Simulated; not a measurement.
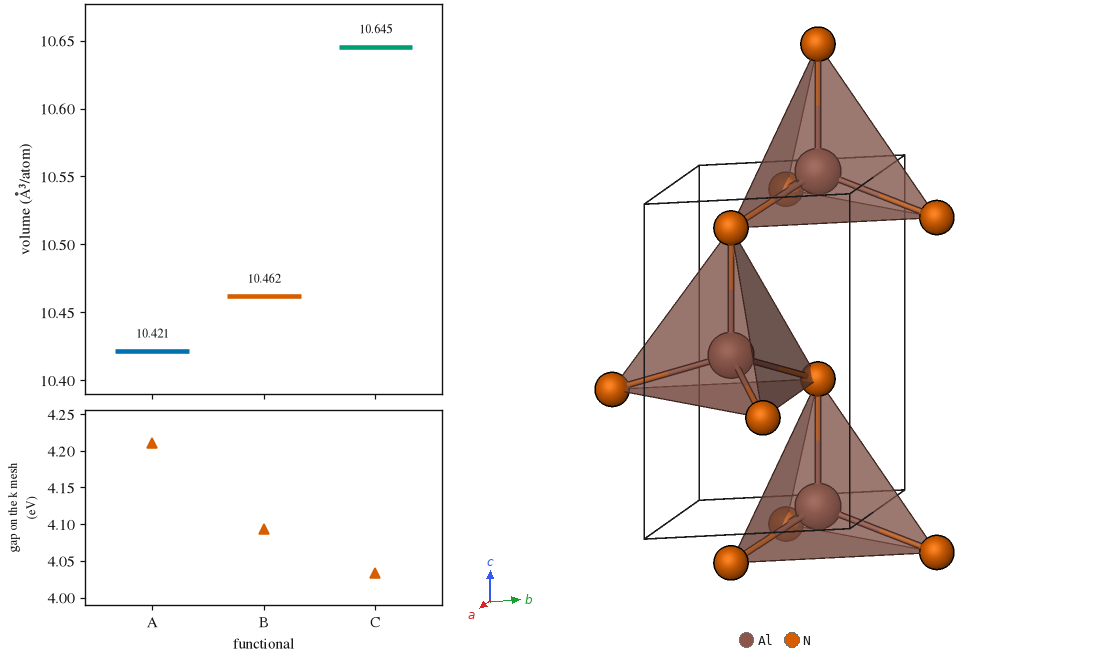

The plot gives the computed volume by functional, with the gap on the k mesh below, for AlN, space group P6_3mc (No. 186). The labels are replaced by letters. In alphabetical order the cases are: PBE; PBE+D3(BJ); PBEsol. The conventional cell is drawn beside the plot.

The cell holds 4 atoms.

Calculation: volume and cell lengths of one structure relaxed by several density functionals; plane waves with PAW datasets, Γ-centred k mesh. All runs: no spin polarisation.

- occupations: Gaussian
- smearing width: 0.02 eV

The space group named is that of the starting cell.

Question: Which letter stands for which functional?

Answer: A: PBE+D3(BJ) (10.4 Å³/atom); B: PBEsol (10.5 Å³/atom); C: PBE (10.6 Å³/atom).

Cost: 3 of the runs behind this (inputs of 4 atoms) needed 22 to 43 s of wall time each, on one thread of Arm Neoverse V2 or Intel Xeon at 2.7 GHz. The hosts were shared, so the times are rough. The program was a development build.
